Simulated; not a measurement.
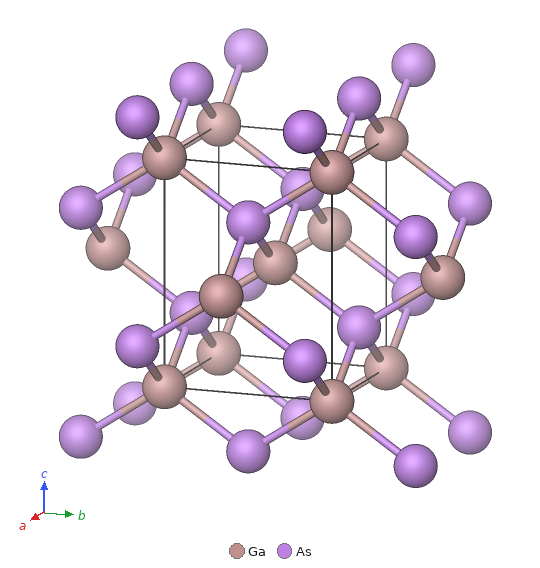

This ball-and-stick model is shown slightly off an axis. Lines trace the edges of the conventional unit cell. Atoms just outside the outline that bond to atoms inside are added.

Edges and angles: a = 3.70 Å, b = 4.30 Å, c = 5.65 Å, α = 90.00°, β = 90.00°, γ = 90.00°.

The composition is GaAs.

Question: What are the crystal system and the lattice centring?

Answer: Body-centred orthorhombic.

Question: Which space group does it belong to?

Answer: Imm2 (No. 44), with Ga on 2a and As on 2b.

Question: What is the coordination of As?

Answer: Four Ga in a distorted tetrahedral arrangement at about 2.3 to 2.6 Å.

Question: Which atoms are bonded to Ga?

Answer: Four As in a distorted tetrahedral arrangement at about 2.3 to 2.6 Å.

Question: What is the topology of the bonding, in broad terms?

Answer: The bonds build a three-dimensional framework.

The initial geometry was a structure as deposited in the Crystallography Open Database. The cell was then strained or its atoms displaced on purpose. The program was used for an electronic-structure calculation on it.

At this level of theory the run's own cell isn't at rest (compressed, at 6 GPa and force components up to 1.3 eV/Å), so its distances can differ from those at equilibrium, the more so the softer the solid.

Time and hardware: the PBE single point behind this (2 atoms in its input) took 13 s of wall time on one thread of Intel Xeon Platinum 8259CL (Skylake/Cascade Lake), with a peak memory of 0.49 GiB. Command: `dft run input.yaml --threads 1 --pin off --max-ram 2560MiB --backend cpu --events-out ev --progress --plain --runs-dir out`. The host was shared, so the time is rough. The program was a development build.
